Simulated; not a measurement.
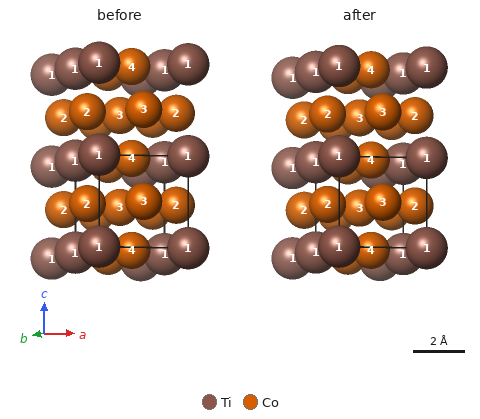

The structure of a crystal of TiCo3 (set up in Pm-3m) (coarse preliminary run) before (left) and after (right) a relaxation, at one scale.

A spheres-only model of the cell of the calculation, repeated 1 × 2 × 2 with one cell outlined, seen from a free direction.

The calculation used an electronic-structure code, DFT PBEsol, scalar-relativistic, plane waves, PAW.

The input:
```yaml
crystal:
  lattice:
    - [3.614, 0.0, 0.0]
    - [0.0, 3.614, 0.0]
    - [0.0, 0.0, 3.614]
  atoms:
    - { symbol: Ti, position: [0.0, 0.0, 0.0], spin: -0.41 }
    - { symbol: Co, position: [0.0, 0.5, 0.5], spin: 1.22 }
    - { symbol: Co, position: [0.5, 0.0, 0.5], spin: 1.22 }
    - { symbol: Co, position: [0.5, 0.5, 0.0], spin: 1.22 }
basis:
  ecutwfc: 420
kpoints:
  mp_grid: { grid: [6, 6, 6] }
hamiltonian:
  xc: pbesol
scf:
  occupations: { method: gaussian, width: 0.1 }
output:
  forces: true
  stress: true
  eigenvalues: true
  populations: true
magnetization:
  spin_polarized: true
relax:
  adjacent_minimum: "off"
  f_tol: 0.05
  max_steps: 80
  cell: { stress_tol: 0.5 }
```

Run as
```bash
dft run input.yaml --threads 2 --pin off --max-ram 5120MiB --backend cpu --events-out ev --progress --plain --runs-dir out
```

Summarise the run.

The energy falls by 20.3 meV per atom in 2 accepted moves (3 points after the start). All forces vanish by symmetry, so only the cell relaxes. The pressure goes from −10.20 to 0.21 GPa. At 1 point the geometry stayed and the basis and grid were re-selected for the new cell (energy shift of 0.4 meV per atom at most each time). The atoms keep their places relative to the cell (all moves are under 0.005 Å). The volume changes by −5.3 %, with a = b = c 3.614 → 3.550 Å (−1.8 %). Among the contacts that change: Ti1–Co2 2.555 → 2.510 Å, Co2–Co3 2.555 → 2.510 Å. The space group stays Pm-3m (No. 221).
